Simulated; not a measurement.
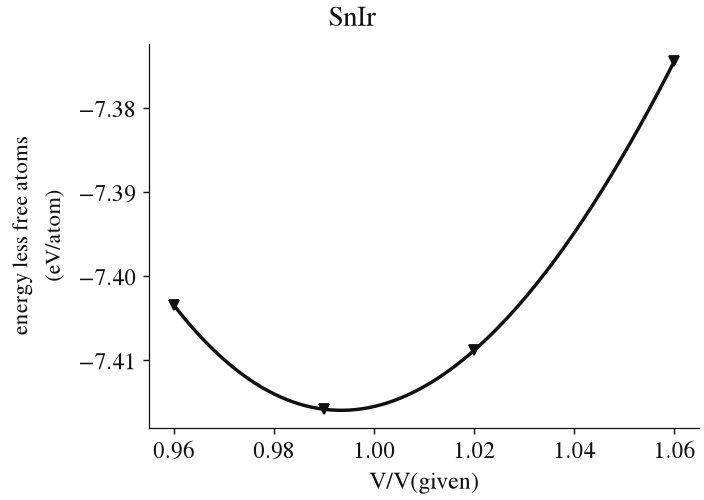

The picture above shows the energy less free atoms against V/V(given) for SnIr, space group P6_3/mmc (No. 194).

Starting cell:
```
Sn Ir
1.0
     3.98000    0.00000    0.00000
    -1.99000    3.44680    0.00000
     0.00000    0.00000    5.63000
Sn Ir
2 2
Direct
  0.33333 0.66667 0.25000
  0.66667 0.33333 0.75000
  0.00000 0.00000 0.00000
  0.00000 0.00000 0.50000
```

Method: periodic Kohn-Sham DFT of a crystal at fixed atoms, scaled to the stated factor times the given cell; pressure positive in compression, energy less spherical unpolarised free atoms. Level: PBEsol.

```csv
setting,value
method,all-electron LAPW
relativity,scalar
k mesh,11×11×7
occupations,Fermi–Dirac
smearing width,0.05 eV
basis error target,1 (meV/atom)
nucleus,Gaussian
```

V(given) is 19.31 Å³/atom.

From this curve and the settings, what does the calculation give for the pressure at the same points?

The pressure falls from 6.5 GPa at V/V(given) 0.96 to −9.7 GPa at 1.06, and changes sign near 0.99.

| V/V(given) | pressure (GPa) |
| --- | --- |
| 0.96 | 6.5 |
| 0.99 | 0.6 |
| 1.02 | −4.3 |
| 1.06 | −9.7 |

Caveats: no spin-orbit coupling on heavy atoms; the atomic fractions, and in a volume scan the shape, are frozen while scaling, which makes layered, chain and framework solids too stiff.

Timing: 4 timed runs behind this (inputs of 4 atoms) took 57 to 60 s of wall time each, on one thread of Intel Xeon 6975P-C (Granite Rapids). Launch command: `dft run input.yaml --threads 1 --pin off --max-ram 4096MiB --backend cpu --events-out ev --progress --plain --runs-dir out`. The hosts were shared, and the program was a development build.
